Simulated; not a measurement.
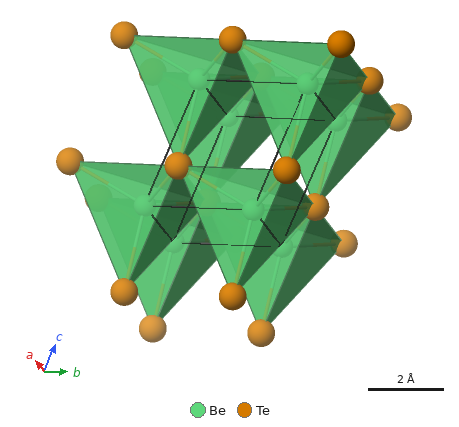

Shown here is a polyhedral view of the crystal, taken from a general direction. The edges of the simulation cell are marked. Some atoms of the next cells are drawn as well.

The input file of the run:
```yaml
crystal:
  lattice:
    - [0.0, 2.828622876, 2.828622876]
    - [2.828622876, 0.0, 2.828622876]
    - [2.828622876, 2.828622876, 0.0]
  atoms:
    - { symbol: Be, position: [0.0, 0.0, 0.0] }
    - { symbol: Te, position: [0.25, 0.25, 0.25] }
kpoints:
  mp_grid: { grid: [6, 6, 6] }
hamiltonian:
  xc: pbe
scf:
  occupations: { method: fixed }
  n_extra_bands: 4
output:
  forces: true
  stress: true
  eigenvalues: true
  write_density: true
  write_potential: true
  elf: true
  volumetric_format: npy
```
Run as:
```sh
dft run input.yaml --threads 4 --pin off --max-ram 3686MiB --backend cpu --events-out ev --progress --plain --runs-dir out
```

Method used: unnamed code, DFT, PBE, plane waves, PAW. It ran with E_cut = 420 eV, 6×6×6 k-mesh, no spin polarisation.

Does it come out as a metal, or with a gap?

A semiconductor at this level, with a gap of 2.02 eV, indirect; the smallest direct gap is 3.64 eV.

How far is the cell from zero pressure?

The computed pressure is 0.2 GPa (compressed: it would expand).

Starting structure: a structure as deposited in the Crystallography Open Database. Earlier steps of the study may have refined or changed the cell and positions. It went into a calculation with the program.

Timing: the PBE single point behind this (2 atoms in its input) took 0.58 s of wall time on 4 threads of Arm Neoverse V1. The host was shared, and the program was a development build.
